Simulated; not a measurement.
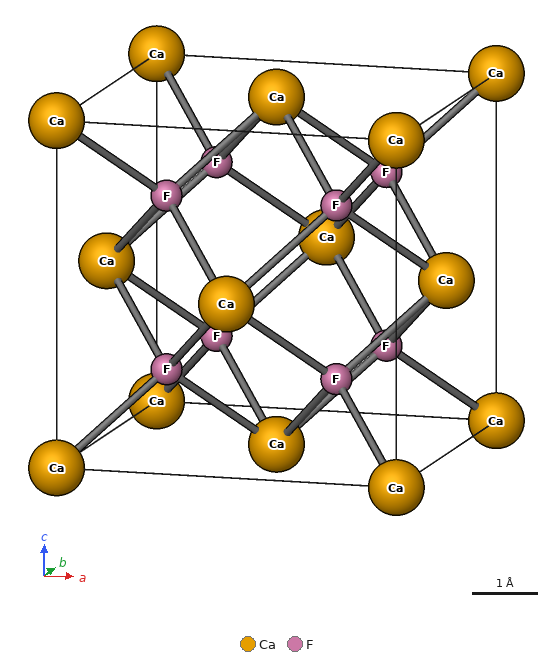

Lattice vibrations of crystalline CaF$_{2}$ relaxed at 1 GPa, space group Fm-3m (No. 225), at the zone centre. Style: ball-and-stick. Shown: the conventional cell (4 times the calculation's cell), slightly off an axis. Lengths and directions refer to the drawn axes.

These are results of DFT PBE, scalar-relativistic, plane waves, PAW, not measurements.

Input
```yaml
crystal:
  lattice:
    - [0.0, 2.7440507488, 2.7440507488]
    - [2.7440507488, 0.0, 2.7440507488]
    - [2.7440507488, 2.7440507488, 0.0]
  atoms:
    - { symbol: Ca, position: [0.0, 0.0, 0.0] }
    - { symbol: F, position: [0.25, 0.25, 0.25] }
    - { symbol: F, position: [0.75, 0.75, 0.75] }
basis:
  ecutwfc: 420
kpoints:
  mp_grid: { grid: [8, 8, 8] }
hamiltonian:
  xc: pbe
scf:
  occupations: { method: fixed }
output:
  eigenvalues: true
phonons:
  method: dfpt
  dielectric: true
  rigid_motions: translations
  eigenvectors: true
```

Launched with:
```bash
dft run input.yaml --threads 1 --pin off --max-ram 3072MiB --backend cpu --events-out ev --progress --plain --runs-dir out
```

Frequencies are those without the non-analytic (LO–TO) term.

Q: Which optical modes does it have, at what frequencies, and is it stable there?

A: The calculation's cell holds 3 atoms, so there are 6 optical modes, in 2 levels. The optical modes span T₁u + T₂g. No level is unstable.

| level | symmetry | frequency (cm⁻¹) | activity |
| --- | --- | --- | --- |
| 1 | T₁u | 236 | infrared-active |
| 2 | T₂g | 312 | Raman-active |

The displacement patterns (one member of each degenerate set):

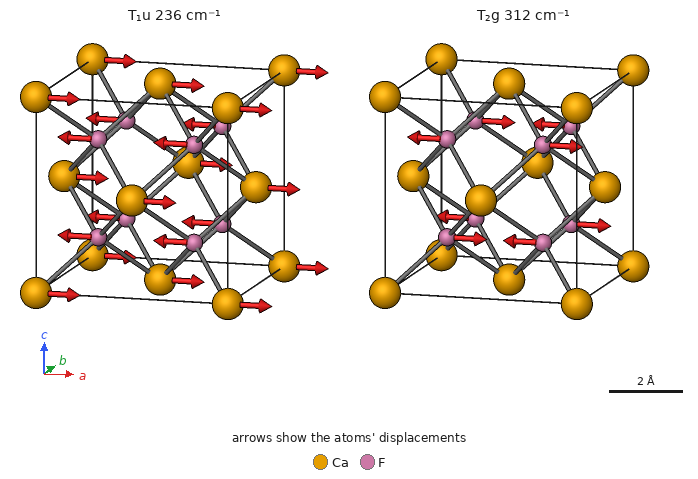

Time and hardware: the PBE phonon run behind this needed 66 s on one thread of Intel Xeon at 2.5 GHz (Skylake/Cascade Lake), with a peak memory of 0.55 GiB. The host was shared, so the time is rough. The program was a development build.
